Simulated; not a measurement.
**Sc$_{2}$Si$_{2}$O$_{7}$: density, localisation and related maps**

```cif
data_structure
_symmetry_space_group_name_H-M 'P 1'
_symmetry_Int_Tables_number 1
_cell_length_a 6.5512
_cell_length_b 8.5769
_cell_length_c 4.7330
_cell_angle_alpha 90.000
_cell_angle_beta 102.927
_cell_angle_gamma 90.000
_cell_volume 259.20
loop_
_atom_site_label
_atom_site_type_symbol
_atom_site_fract_x
_atom_site_fract_y
_atom_site_fract_z
_atom_site_occupancy
Sc1 Sc 0.00000 0.31030 0.50000 1
Sc2 Sc 0.50000 0.81030 0.50000 1
Sc3 Sc 0.00000 0.68970 0.50000 1
Sc4 Sc 0.50000 0.18970 0.50000 1
Si1 Si 0.22380 0.00000 0.90655 1
Si2 Si 0.72380 0.50000 0.90655 1
Si3 Si 0.27620 0.50000 0.09345 1
Si4 Si 0.77620 0.00000 0.09345 1
O1 O 0.00000 0.00000 0.00000 1
O2 O 0.50000 0.50000 0.00000 1
O3 O 0.39471 0.00000 0.21995 1
O4 O 0.89471 0.50000 0.21995 1
O5 O 0.10529 0.50000 0.78005 1
O6 O 0.60529 0.00000 0.78005 1
O7 O 0.23482 0.15763 0.71146 1
O8 O 0.73482 0.65763 0.71146 1
O9 O 0.26518 0.65763 0.28854 1
O10 O 0.76518 0.15763 0.28854 1
O11 O 0.26518 0.34237 0.28854 1
O12 O 0.76518 0.84237 0.28854 1
O13 O 0.23482 0.84237 0.71146 1
O14 O 0.73482 0.34237 0.71146 1
```

Space group C2/m.

Level of theory: DFT, PAW plane waves, PBE.

The density is the valence pseudo-density of a PAW calculation; it isn't the true density close to the nuclei.

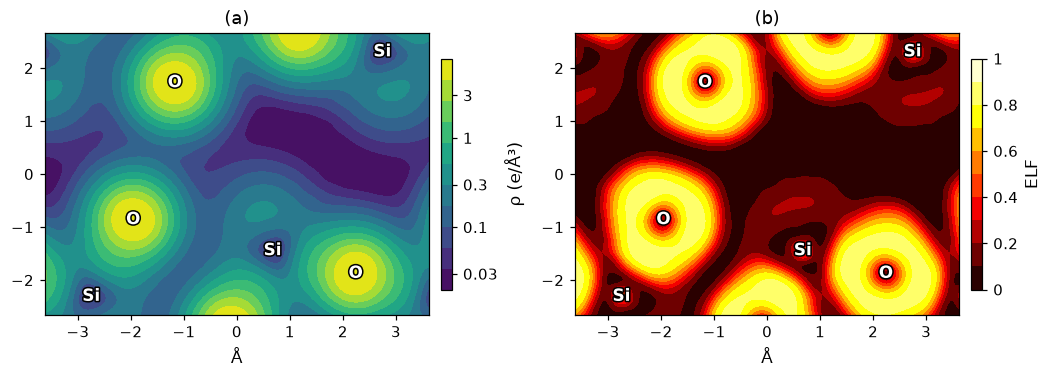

Figure 1. (a) valence pseudo-density; (b) electron localisation function on the (010) plane of the conventional cell.

Q: Read the bonding off the picture.

A: The plane passes through Si and O nuclei. Si–O (1.65 Å): ρ is about 1.2 e/Å³ halfway; the ELF peaks at about 0.85 between the atoms: a shared but strongly polarised pair. Between the atoms the lowest density in this plane is 0.02 e/Å³. The ELF also peaks beside O, away from the bonds: lone-pair regions.

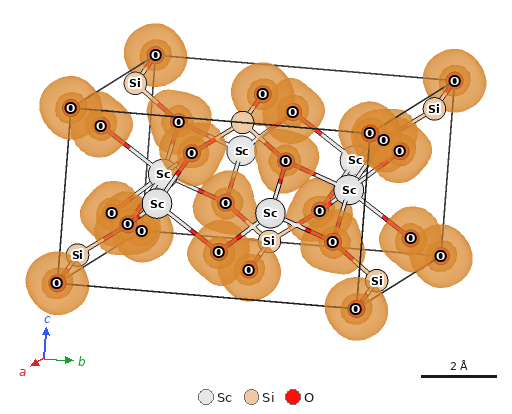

Figure 2. Isosurface of the ELF at 0.75 (orange), seen slightly off an axis. Only the valence region is drawn (cores and ρ < 0.01 e/Å³ removed). Sticks mark near contacts.

Q: Identify the bonds, lone pairs and shells in this picture.

A: At this value the surface marks out 14 regions on O in which the atom's valence shell and bonds are merged, counted in one cell of 22 atoms. Regions shared between cells count once. Along the contacts the grid gives the following. Si–O (1.62 Å): the ELF peaks at about 0.85 between the atoms: a polar covalent bond. Sc–O (2.10 Å): the ELF peaks at about 0.85 in the valence shell of O, 0.6 Å from its nucleus, and is about 0.15 at the midpoint (no localised pair shows between them).

Q: Metal or insulator at this level of theory?

A: It is gapped, with a Kohn–Sham gap of 4.3 eV on the k-point mesh (the band edges may lie off the mesh, which would make the gap smaller).

Time and hardware: the run behind this (11 atoms in its input) took 55 s on 2 threads of Arm Neoverse V1. The command was `dft run input.yaml --threads 2 --pin off --max-ram 3584MiB --backend cpu --events-out ev --progress --plain --runs-dir out`. The host was shared, and the program was a development build.
